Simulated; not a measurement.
Read the following structure.

```cif
data_structure
_symmetry_space_group_name_H-M 'P 42/m n m'
_symmetry_Int_Tables_number 136
_cell_length_a 4.8847
_cell_length_b 4.8847
_cell_length_c 3.1472
_cell_angle_alpha 90.000
_cell_angle_beta 90.000
_cell_angle_gamma 90.000
_cell_volume 75.09
loop_
_atom_site_label
_atom_site_type_symbol
_atom_site_symmetry_multiplicity
_atom_site_Wyckoff_symbol
_atom_site_fract_x
_atom_site_fract_y
_atom_site_fract_z
_atom_site_occupancy
Hf1 Hf 2 a 0.00000 0.00000 0.00000 1
O1 O 4 f 0.19564 0.80436 0.50000 1
```

### Give a crystallographic description of this input.

The material is HfO2. The lattice is primitive tetragonal and the space group P4_2/mnm (No. 136). The structure is of the kind named rutile. Atoms per cell: 6 (2 Hf, 4 O). Hf is surrounded by six O and two Hf (2.07 to 2.10 Å to O, 3.15 Å to Hf). O is linked to three Hf at 2.07 to 2.10 Å. Some metal-metal contacts may not be counted. The bonds build a three-dimensional framework.

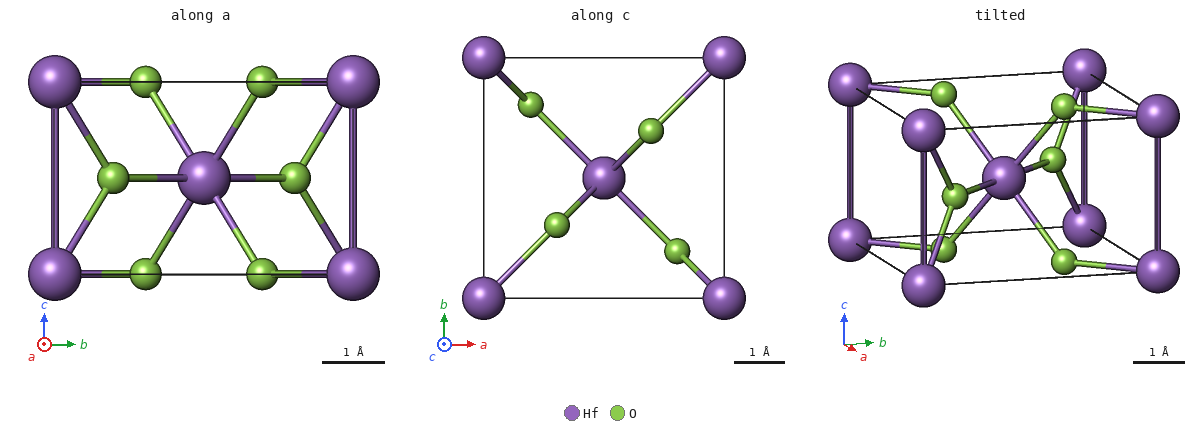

Crystal structure, ball-and-stick style, seen along the a axis, along the c axis and slightly off an axis. The parallelepiped is the conventional unit cell.

It goes back to a structure listed in the Materials Project. Later steps of the study changed the cell or its atoms. It was the input of a calculation with the program.

At this level of theory the cell isn't at rest (stretched, at -5 GPa), so its distances can differ from those at equilibrium, the more so the softer the solid.

Run time: the run behind this (6 atoms in its input, 3 SCF iterations) took 18 s of wall time on one thread of AMD EPYC 7R43 (Zen 3), with a peak memory of 0.46 GiB. Launch command: `dft run input.yaml --threads 1 --pin off --max-ram 2560MiB --backend cpu --events-out ev --progress --plain --runs-dir out`. The host was shared with other jobs. The program was a development build.
